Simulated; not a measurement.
**Single-point calculation of ZrO2 (part 1 of 2)**

- system: ZrO2 (P4₂/nmc, 48 atoms in the cell)
- method: DFT PBE, scalar-relativistic, plane waves, PAW, no spin polarisation

The structure derives from an entry of the Crystallography Open Database.

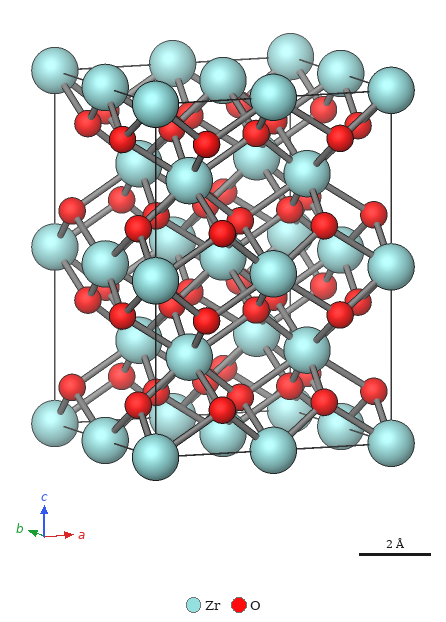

Fig. 1: The structure as given in the input (ball-and-stick view of the cell of the calculation, seen slightly off an axis). Near neighbours in the crystal (not all of them lie inside the picture): Zr has 8 O at 2.08 to 2.37 Å; O has 4 Zr at 2.08 to 2.37 Å.

**The input**
```yaml
crystal:
  lattice:
    - [3.5961, -3.5961, -5.177]
    - [3.5961, -3.5961, 5.177]
    - [-7.1922, -7.1922, 0.0]
  atoms:
    - { symbol: Zr, position: [0.0, 0.0, 0.0] }
    - { symbol: Zr, position: [0.5, 0.5, 0.0] }
    - { symbol: Zr, position: [0.75, 0.75, 0.75] }
    - { symbol: Zr, position: [0.25, 0.25, 0.75] }
    - { symbol: Zr, position: [0.5, 0.5, 0.5] }
    - { symbol: Zr, position: [0.0, 0.0, 0.5] }
    - { symbol: Zr, position: [0.25, 0.25, 0.25] }
    - { symbol: Zr, position: [0.75, 0.75, 0.25] }
    - { symbol: Zr, position: [0.75, 0.25, 0.75] }
    - { symbol: Zr, position: [0.25, 0.75, 0.75] }
    - { symbol: Zr, position: [0.5, 0.0, 0.5] }
    - { symbol: Zr, position: [0.0, 0.5, 0.5] }
    - { symbol: Zr, position: [0.25, 0.75, 0.25] }
    - { symbol: Zr, position: [0.75, 0.25, 0.25] }
    - { symbol: Zr, position: [0.0, 0.5, 0.0] }
    - { symbol: Zr, position: [0.5, 0.0, 0.0] }
    - { symbol: O, position: [0.7735, 0.9765, 0.875] }
    - { symbol: O, position: [0.2735, 0.4765, 0.875] }
    - { symbol: O, position: [0.5235, 0.7265, 0.625] }
    - { symbol: O, position: [0.0235, 0.2265, 0.625] }
    - { symbol: O, position: [0.2735, 0.4765, 0.375] }
    - { symbol: O, position: [0.7735, 0.9765, 0.375] }
    - { symbol: O, position: [0.0235, 0.2265, 0.125] }
    - { symbol: O, position: [0.5235, 0.7265, 0.125] }
    - { symbol: O, position: [0.5235, 0.2265, 0.875] }
    - { symbol: O, position: [0.0235, 0.7265, 0.875] }
    - { symbol: O, position: [0.2735, 0.9765, 0.625] }
    - { symbol: O, position: [0.7735, 0.4765, 0.625] }
    - { symbol: O, position: [0.0235, 0.7265, 0.375] }
    - { symbol: O, position: [0.5235, 0.2265, 0.375] }
    - { symbol: O, position: [0.7735, 0.4765, 0.125] }
    - { symbol: O, position: [0.2735, 0.9765, 0.125] }
    - { symbol: O, position: [0.9765, 0.2735, 0.875] }
    - { symbol: O, position: [0.4765, 0.7735, 0.875] }
    - { symbol: O, position: [0.7265, 0.0235, 0.625] }
    - { symbol: O, position: [0.2265, 0.5235, 0.625] }
    - { symbol: O, position: [0.4765, 0.7735, 0.375] }
    - { symbol: O, position: [0.9765, 0.2735, 0.375] }
    - { symbol: O, position: [0.2265, 0.5235, 0.125] }
    - { symbol: O, position: [0.7265, 0.0235, 0.125] }
    - { symbol: O, position: [0.7265, 0.5235, 0.875] }
    - { symbol: O, position: [0.2265, 0.0235, 0.875] }
    - { symbol: O, position: [0.4765, 0.2735, 0.625] }
    - { symbol: O, position: [0.9765, 0.7735, 0.625] }
    - { symbol: O, position: [0.2265, 0.0235, 0.375] }
    - { symbol: O, position: [0.7265, 0.5235, 0.375] }
    - { symbol: O, position: [0.9765, 0.7735, 0.125] }
    - { symbol: O, position: [0.4765, 0.2735, 0.125] }
basis:
  ecutwfc: 420
  fft_grid_basis: typed
kpoints:
  mp_grid: { grid: [2, 2, 1] }
hamiltonian:
  xc: pbe
scf:
  occupations: { method: gaussian, width: 0.05 }
output:
  forces: true
  stress: false
  eigenvalues: true
  bader: false
  write_density: true
  volumetric_format: npy
```

Launch command:
```bash
dft run input.yaml --threads 4 --pin off --max-ram 10240MiB --backend cpu --events-out ev --progress --plain --runs-dir out
```

**The program's output**
```
Engine: dft, aarch64-unknown-linux-gnu
Pseudopotentials: kind: paw
Pseudopotential: Zr, paw, valence charge 12, recommended cutoff 420 eV (normal), Zr.paw
Pseudopotential: O, paw, valence charge 6, recommended cutoff 420 eV (normal), O.paw
Functional definition: PBE
  parameter kappa = 0.804
  parameter beta = 0.06672455060314922
  exchange = pbe_x(kappa = kappa, mu = beta*pi^2/3)
  correlation = pbe_c(beta = beta)
Crystal: 48 atoms, lattice volume = 535.589 Å³
Basis set: ecut = 420 eV, 10397 PW (Γ), exchange–correlation on 100×100×144 points (8 copies of the dense FFT grid, shifted against one another)
Bands: 240, of which v1, the nominal top of the filled ones, is band 192 counted from 1 (191 counted from 0)
Symmetry: 64 space group operations
Space group: P42/nmc (ITA 137), of the structure as read, at distance tolerance 8.1e-5 Å
k-points: 3 of 4
Non-local potential: Zr, projectors of the file, l = 0: 3, l = 1: 2, l = 2: 2, l = 3: 2
Non-local potential: O, projectors of the file, l = 0: 2, l = 1: 2, l = 2: 1
PAW form: soft (Blöchl's): semilocal exchange-correlation on the pseudo side does not see the compensation charge
PAW one-centre angular grid: Zr, 590 points (default); XC on 64 Gauss nodes
PAW one-centre angular grid: O, 110 points (default); XC on 64 Gauss nodes
Initial density: superposition of atomic densities (neutral atoms: chi_scale 0, normalization atom), corrected by the library's trained network
Initial wavefunctions: pseudopotential atomic-orbital guess
Functional: x = pbe(κ = 0.804, μ = 0.2195149727645171), c = pbe(β = 0.06672455060314922)
SCF iter   1: F=—  HF=-85182.299667 eV  |F-HF|=—  |Δ(HF+E_count)|=         —  Δρ=3.27e-3  dr2=1.35e-2  ethr=1.77e-3  ⟨swp⟩=4.7  Hψ=2689  notcnv=0  defer=22
preconditioner: auto → Resta (q_TF=auto, 2.581 Å⁻¹)  ε∞=4.2  [insulator: Δε(μ)=4.032 eV  Ē_g=16.734 eV  σ=0.050 eV  W_gap=1.00  n_scr=144 (ndim 8)  ℏωp=30.1 eV  f_vac=0.019  D(μ)=0.00/eV (n_scr^D=0)  ε∞_Penn≈4.2]
SCF iter   2: F=—  HF=-85182.297733 eV  |F-HF|=—  |Δ(HF+E_count)|=   1.93e-3  Δρ=1.66e-3  dr2=3.40e-3  ethr=3.52e-6  ⟨swp⟩=2.0  Hψ=1398  notcnv=0  defer=23
SCF iter   3: F=—  HF=-85182.299673 eV  |F-HF|=—  |Δ(HF+E_count)|=   1.94e-3  Δρ=5.05e-4  dr2=8.16e-4  ethr=8.85e-7  ⟨swp⟩=2.0  Hψ=984  notcnv=0
automatic band count: iteration 3 solves 222 bands in place of 240: the levels show a gap, and the empty bands left out lie too high to hold charge; the band table lists the bands solved (type scf.n_extra_bands for more)
SCF iter   4: F=—  HF=-85182.299652 eV  |F-HF|=—  |Δ(HF+E_count)|=   2.10e-5  Δρ=8.15e-5  dr2=1.62e-5  ethr=2.12e-7  ⟨swp⟩=2.0  Hψ=984  notcnv=0
SCF iter   5: F=—  HF=-85182.297638 eV  |F-HF|=—  |Δ(HF+E_count)|=   2.01e-3  Δρ=1.76e-5  dr2=5.99e-7  ethr=4.22e-9  ⟨swp⟩=2.0  Hψ=1104  notcnv=0
SCF iter   6: F=-85182.297639 eV  HF=-85182.297639 eV  |F-HF|=6.27e-8  |Δ(HF+E_count)|=   5.01e-7  Δρ=6.40e-6  dr2=7.74e-8  ethr=2.60e-11  ⟨swp⟩=8.0  Hψ=2547  notcnv=0
SCF 1 converged in 6 iterations: F = -85182.297639 eV  dr2 = 7.74e-8
  greatest PAW one-centre occupation: 0.995 electrons in one spin orbital (limit 2), on the Zr atom at site 15 (counted from 0), in its partial waves of l = 0
```

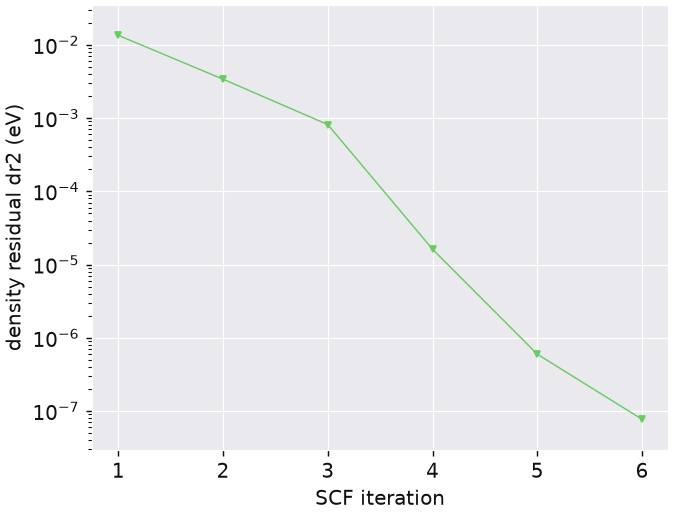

Fig. 2: Convergence of the self-consistent field: density residual dr2 against the SCF iteration. The residual falls at every step.

```
SCF converged after 6 iterations
Free energy (F): -85182.297639 eV
Harris-Foulkes:  -85182.297639 eV  (|F-HF|=6.27e-8)
Internal energy: -85182.297639 eV  (E = F + TS)
E sigma→0 (E₀):  -85182.297639 eV
Fermi energy:    13.322618 eV
--- Per-component energies (eV) ---
  E_band       = -1088.155086
  E_kinetic    = 11013.747578
  E_local      = -18619.154313  (includes V_loc(G=0)·N_el)
  E_nonlocal   = 2743.591391
  E_hartree    = 6151.902770
  E_xc         = -4993.382754
  E_vxc        = -6127.933788  (∫ρ·V_xc dr)
  E_paw        = -52304.119568  (= ΣΔE_a)
  E_vpaw       = -2402.300146  (= ΣTr[D̂ρ^β])
  E_aug_tail   = 0.080494  (compensation charges beyond the density's cutoff)
  E_ewald      = -29174.963236
  E_smearing   = -0.000000  (= −TS)
  E_closure    = -0.000000  (closes the sum)
  Σ components = -85182.297639   (vs F -85182.297639, Δ=0.00e0)
--- Forces (eV/Å), atoms counted from 1 ---
  atom   1  Zr    -0.00000000    -0.00000000     0.00000000
  atom   2  Zr    -0.00000000     0.00000000    -0.00000000
  atom   3  Zr    -0.00000000     0.00000000     0.00000000
  atom   4  Zr    -0.00000000    -0.00000000     0.00000000
  atom   5  Zr    -0.00000000    -0.00000000    -0.00000000
  atom   6  Zr    -0.00000000    -0.00000000    -0.00000000
  atom   7  Zr    -0.00000000    -0.00000000    -0.00000000
  atom   8  Zr    -0.00000000    -0.00000000     0.00000000
  atom   9  Zr     0.00000000     0.00000000     0.00000000
  atom  10  Zr     0.00000000    -0.00000000     0.00000000
  atom  11  Zr     0.00000000    -0.00000000     0.00000000
  atom  12  Zr     0.00000000     0.00000000     0.00000000
  atom  13  Zr     0.00000000    -0.00000000    -0.00000000
  atom  14  Zr     0.00000000     0.00000000    -0.00000000
  atom  15  Zr    -0.00000000     0.00000000    -0.00000000
  atom  16  Zr     0.00000000    -0.00000000    -0.00000000
  atom  17  O      0.00000000    -0.00000000    -0.07018599
  atom  18  O     -0.00000000    -0.00000000    -0.07018599
  atom  19  O     -0.00000000     0.00000000    -0.07018599
  atom  20  O      0.00000000     0.00000000    -0.07018599
  atom  21  O     -0.00000000     0.00000000    -0.07018599
  atom  22  O      0.00000000     0.00000000    -0.07018599
  atom  23  O      0.00000000     0.00000000    -0.07018599
  atom  24  O     -0.00000000    -0.00000000    -0.07018599
  atom  25  O     -0.00000000    -0.00000000    -0.07018599
  atom  26  O      0.00000000    -0.00000000    -0.07018599
  atom  27  O      0.00000000     0.00000000    -0.07018599
  atom  28  O      0.00000000     0.00000000    -0.07018599
  atom  29  O      0.00000000    -0.00000000    -0.07018599
  atom  30  O      0.00000000     0.00000000    -0.07018599
  atom  31  O      0.00000000     0.00000000    -0.07018599
  atom  32  O     -0.00000000     0.00000000    -0.07018599
  atom  33  O      0.00000000    -0.00000000     0.07018599
  atom  34  O      0.00000000    -0.00000000     0.07018599
  atom  35  O      0.00000000    -0.00000000     0.07018599
  atom  36  O     -0.00000000    -0.00000000     0.07018599
  atom  37  O     -0.00000000    -0.00000000     0.07018599
  atom  38  O      0.00000000    -0.00000000     0.07018599
  atom  39  O      0.00000000    -0.00000000     0.07018599
  atom  40  O      0.00000000    -0.00000000     0.07018599
  atom  41  O     -0.00000000     0.00000000     0.07018599
  atom  42  O     -0.00000000     0.00000000     0.07018599
  atom  43  O     -0.00000000     0.00000000     0.07018599
  atom  44  O      0.00000000     0.00000000     0.07018599
  atom  45  O     -0.00000000    -0.00000000     0.07018599
  atom  46  O     -0.00000000     0.00000000     0.07018599
  atom  47  O     -0.00000000     0.00000000     0.07018599
  atom  48  O     -0.00000000     0.00000000     0.07018599
  max |Σ_I F_I| component: 1.11e-16 eV/Å
--- Band table (eV) ---
```

The run behind this (48 atoms in its input) took 8.1 s on 4 threads of Arm Neoverse V1, with a peak memory of 2 GiB. The host was shared, and the program was a development build.
